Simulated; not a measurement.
```xyz
18
Lattice="7.0584 0.0000 0.0000 0.0000 7.0584 0.0000 0.0000 0.0000 7.0584" Properties=species:S:1:pos:R:3 pbc="T T T"
Al    5.0721    2.3872    3.8010
Al    5.6986    6.4321    3.8233
Al    6.9269    1.3907    2.3312
Al    6.7419    4.5228    1.9975
Al    4.2543    2.2114    1.0504
Al    0.5920    1.2602    5.1840
Cu    1.5461    2.5048    1.1627
Cu    4.1925    1.2441    5.6939
Cu    0.5349    3.1825    3.7954
Cu    0.9273    5.7203    4.7081
Cu    4.2563    4.9368    0.7734
Cu    3.9386    5.8651    5.3135
Gd    5.9726    6.8264    0.1397
Gd    2.7637    0.5960    3.2243
Gd    2.6031    3.6021    5.9113
Gd    2.8767    4.3186    2.9391
Gd    6.2081    3.7626    6.1387
Gd    2.0737    6.7495    0.1961
```

Not relaxed (largest force 1.0 eV/Å); spin-polarised.

Level of theory: DFT PBEsol, scalar-relativistic, plane waves, PAW.

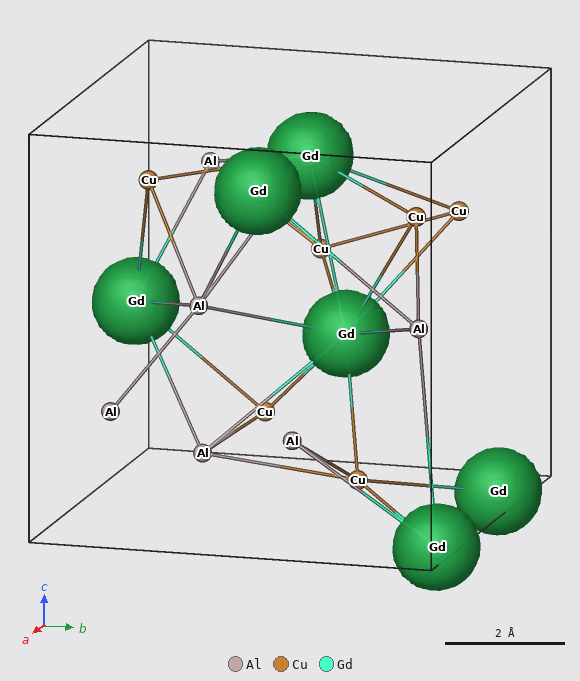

GdAlCu (amorphous cell). Isosurface of the spin density (up minus down) at +0.8 e/Å³ (green), seen slightly off an axis. Sticks mark near contacts.

The density is the valence pseudo-density of a PAW calculation; it isn't the true density close to the nuclei.

Where is the spin, and how is it ordered?

The largest spin moments sit on Gd: +7.0 μB (×6) in one cell of 18 atoms: parallel moments (a ferromagnetic arrangement) in this solution. The cell of the calculation (18 atoms) carries 43.7 μB of net spin moment.

The PBEsol single point behind this (18 atoms in its input) took 49 s of wall time on 8 threads of Arm Neoverse V2, with a peak memory of 3.1 GiB. Launch command: `dft run input.yaml --threads 8 --pin off --max-ram 14336MiB --backend cpu --events-out ev --progress --plain --runs-dir out`. The host was shared, so the time is rough. The program was a development build.
